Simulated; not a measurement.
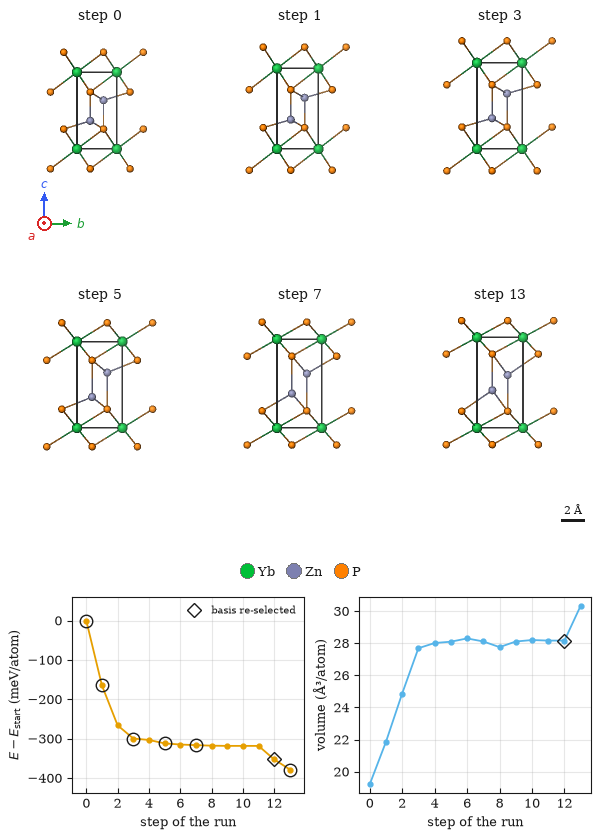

Frames of a relaxation of crystalline YbZn$_{2}$P$_{2}$ (set up in P-3m1), marked on the history of the run. Style: ball-and-stick. Shown: the cell of the calculation, along the a axis.

Level of theory: DFT PBE, scalar-relativistic, plane waves, PAW; settings changed.

The input:
```yaml
crystal:
  lattice:
    - [4.04840373, 0.0, 0.0]
    - [-2.02420187, 3.50602048, 0.0]
    - [0.0, 0.0, 6.76640449]
  atoms:
    - { symbol: Yb, position: [0.0, 0.0, 0.0] }
    - { symbol: Zn, position: [0.3333333333, 0.6666666667, 0.634] }
    - { symbol: Zn, position: [0.6666666667, 0.3333333333, 0.366] }
    - { symbol: P, position: [0.3333333333, 0.6666666667, 0.2589] }
    - { symbol: P, position: [0.6666666667, 0.3333333333, 0.7411] }
basis:
  ecutwfc: 420
kpoints:
  mp_grid: { grid: [9, 9, 6] }
hamiltonian:
  xc: pbe
scf:
  occupations: { method: gaussian, width: 5.0 }
  max_iter: 50
output:
  forces: true
  eigenvalues: true
  stress: true
relax:
  adjacent_minimum: "off"
  f_tol: 0.005
  max_steps: 80
  cell: { stress_tol: 0.05 }
```

Command:
```bash
dft run input.yaml --threads 8 --pin off --max-ram 14336MiB --backend cpu --events-out ev --progress --plain --runs-dir out
```

> What happens along the run?

The run was cut off at its time limit before the relaxation converged, so the last structure is only a point on the way. The input was poor on purpose: a smearing of electronvolts. After 12 accepted moves (13 points after the start) the energy has fallen by 378 meV per atom. Largest force component: 0.58 eV/Å at the start, 0.0074 eV/Å at the end. The pressure goes from 14.27 to 1.66 GPa. At 1 point the geometry stayed and the basis and grid were re-selected for the new cell (energy shift of 34.4 meV per atom at most each time). The largest moves relative to the cell, 0.60 Å, are those of P4 and P5. P5 goes along +c. By element the largest moves are P 0.60 Å, Zn 0.40 Å. Yb stays in place. The drawn cell changes as follows: a = b 4.048 → 4.684 Å (+15.7 %), c 6.766 → 7.985 Å (+18.0 %); the volume changes by +58.0 %. Among the contacts that change: Zn2–P5 2.447 → 3.276 Å, Zn2–P4 2.538 → 3.193 Å, Yb1–P4 2.921 → 3.079 Å. Among the angles between lasting bonds that change: P4–Yb1–P5 92.3° → 80.9°, Yb1–P4–Yb1 87.7° → 99.1°, P4–Yb1–P4 87.7° → 99.1°. The space group stays P-3m1 (No. 164). Energy changes below include the shifts from bases selected anew. From step 0 to 1: P atoms move most (0.04 Å), volume +13.8 %, energy −165 meV per atom. From step 1 to 3: P atoms move most (0.08 Å), volume +26.7 %, energy −135 meV per atom. From step 3 to 5: P atoms move most (0.29 Å), volume +1.5 %, energy −12.3 meV per atom. From step 5 to 7: Zn atoms move most (0.23 Å), energy −4.5 meV per atom. From step 7 to 13: Zn atoms move most (0.23 Å), volume +7.9 %, energy −61.9 meV per atom.

Limits of the set-up: 4f states are treated without a Hubbard U.

The run behind this (5 atoms in its input) was stopped at its time limit after 69 s of wall time on 8 threads of Arm Neoverse V2, with a peak memory of 0.97 GiB. The host was shared, and the program was a development build.
